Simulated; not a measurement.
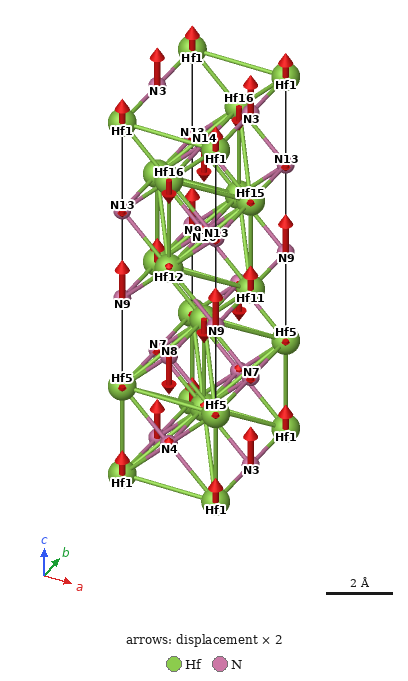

This is a relaxation of an interface cell of composition HfN. The starting structure is drawn; red arrows show the displacements (the part carried along by the change of the cell is left out), 2 times their true length.

Style: ball-and-stick. Shown: the cell of the calculation, from a free direction.

Case: antiphase boundary on (1 1 0), species swapped.

Computed with DFT PBE, scalar-relativistic, plane waves, PAW.

Input
```yaml
crystal:
  lattice:
    - [3.2157737866, 0.0, 0.0]
    - [0.0, 4.5477909025, 0.0]
    - [0.0, 0.0, 12.8630951464]
  atoms:
    - { symbol: Hf, position: [0.0, 0.0, 0.0] }
    - { symbol: Hf, position: [0.5, 0.5, 0.125] }
    - { symbol: "N", position: [0.0, 0.5, 0.0] }
    - { symbol: "N", position: [0.5, 0.0, 0.125] }
    - { symbol: Hf, position: [1.0, 0.0, 0.25] }
    - { symbol: Hf, position: [0.5, 0.5, 0.375] }
    - { symbol: "N", position: [1.0, 0.5, 0.25] }
    - { symbol: "N", position: [0.5, 0.0, 0.375] }
    - { symbol: "N", position: [1.0, 0.0, 0.5] }
    - { symbol: "N", position: [0.5, 0.5, 0.625] }
    - { symbol: Hf, position: [1.0, 0.5, 0.5] }
    - { symbol: Hf, position: [0.5, 0.0, 0.625] }
    - { symbol: "N", position: [1.0, 0.0, 0.75] }
    - { symbol: "N", position: [0.5, 0.5, 0.875] }
    - { symbol: Hf, position: [1.0, 0.5, 0.75] }
    - { symbol: Hf, position: [0.5, 0.0, 0.875] }
basis:
  ecutwfc: 420
kpoints:
  mp_grid: { grid: [10, 8, 3] }
hamiltonian:
  xc: pbe
scf:
  occupations: { method: gaussian, width: 0.1 }
output:
  forces: true
  stress: true
  eigenvalues: true
  populations: true
  write_density: true
  write_potential: true
  elf: true
  volumetric_format: npy
relax:
  adjacent_minimum: "off"
  f_tol: 0.02
  max_steps: 45
  cell: { fix: [a, b, alpha, beta, gamma], stress_tol: 0.1 }
```

Launched with:
```bash
dft run input.yaml --threads 2 --pin off --max-ram 5120MiB --backend cpu --events-out ev --progress --plain --runs-dir out
```

### What happened in the run?

The energy falls by 16.946 eV per cell of the calculation in 12 accepted moves (15 points after the start). The largest force component goes from 11 to 0.0013 eV/Å. Pressure: 15.21 GPa at the start and −3.30 GPa at the end. The SCF was repeated 3 times at an unchanged geometry on a basis and grid sized afresh for the cell, which shifted the energy by 0.459 eV per cell of the calculation at most. The largest moves relative to the cell, 0.71 Å, are those of N3, N8, N9 and N14. N8 goes along −c. By element the largest moves are N 0.71 Å, Hf 0.44 Å. The drawn cell changes as follows: a unchanged at 3.216 Å, b unchanged at 4.548 Å, c 12.863 → 15.676 Å (+21.9 %); the volume changes by +21.9 %. Near-neighbour distances that change, for instance: Hf1–Hf16 2.274 → 3.260 Å, Hf2–N3 2.274 → 2.101 Å, Hf11–Hf15 3.216 → 3.381 Å, Hf12–N13 2.274 → 2.364 Å. Bond angles that change, for instance: Hf6–N8–Hf6 180.0° → 166.6°, Hf5–N8–Hf5 90.0° → 99.8°, Hf5–N8–Hf6 90.0° → 94.3°.

Timing: the PBE cell relaxation behind this (16 atoms in its input) took 15 min of wall time on 2 threads of Intel Xeon Platinum 8488C (Sapphire Rapids), with a peak memory of 1.7 GiB. The host was shared with other jobs. The program was a development build.
